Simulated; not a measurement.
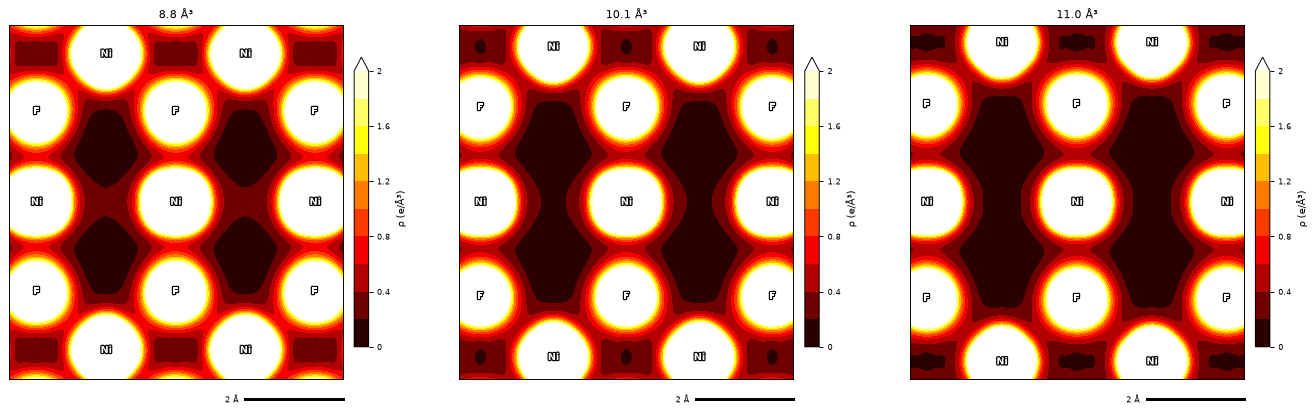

NiF2. The valence pseudo-density of cells scaled evenly to different volumes (given per atom above each panel), on the (11̄0) plane of each (indices in the axes of the cell below), at one length scale and on one colour scale.

A structure from a database of computed crystals, not necessarily the ambient phase; Hubbard U of 6.2 eV on Ni d only; the program warned that a lower state may break the symmetry; spin-polarised.

Computed with DFT PBE+U, scalar-relativistic, plane waves, PAW.

The density is the valence pseudo-density of a PAW calculation; it isn't the true density close to the nuclei.

The largest cell:

```yaml
crystal:
  lattice:
    - [4.58494, 0.00000, 0.00000]
    - [0.00000, 4.67633, 0.00000]
    - [0.00000, 0.00000, 3.07954]
  atoms:
    - { symbol: Ni, position: [0.00000, 0.00000, 0.00000] }
    - { symbol: Ni, position: [0.50000, 0.50000, 0.50000] }
    - { symbol: F, position: [0.28789, 0.31917, 0.00000] }
    - { symbol: F, position: [0.21211, 0.81917, 0.50000] }
    - { symbol: F, position: [0.71211, 0.68083, 0.00000] }
    - { symbol: F, position: [0.78789, 0.18083, 0.50000] }
```

| volume (Å³/atom) | Ni–F contact in the plane (Å) | ρ at its midpoint (e/Å³) | pressure (GPa) | gap on the mesh (eV) | largest moment (μB) | 
| --- | --- | --- | --- | --- | --- |
| 8.80 | 1.850 | 0.684 | 60.6 | 5.21 | 1.68 | 
| 9.46 | 1.895 | ? | ? | ? | ? | 
| 10.12 | 1.938 | 0.538 | 22.7 | 5.23 | 1.72 | 
| 11.00 | 1.992 | 0.465 | 8.3 | 5.18 | 1.74 | 

Estimate the missing row, and compare with the calculation.

Over the known rows ln ρ falls by 2.72 per Å of Ni–F distance (a least-squares line), which gives 0.605 e/Å³ at 1.895 Å; the calculation gives 0.604 e/Å³. For the pressure, a straight line in volume between the neighbouring rows gives 41.6 GPa; the calculation gives 38.5, lower because pressure rises ever faster on compression. For the gap on the mesh, a straight line in volume between the neighbouring rows gives 5.22 eV; the calculation gives 5.23. For the largest moment, a straight line in volume between the neighbouring rows gives 1.70 μB; the calculation gives 1.70.

Timing: 4 timed runs behind this (PBE+U single point; inputs of 6 atoms) took 25 to 53 s of wall time each, on one thread of Intel Xeon 6975P-C (Granite Rapids). Launch command: `dft run input.yaml --threads 1 --pin off --max-ram 2560MiB --backend cpu --events-out ev --progress --plain --runs-dir out`. The hosts were shared, and the program was a development build.
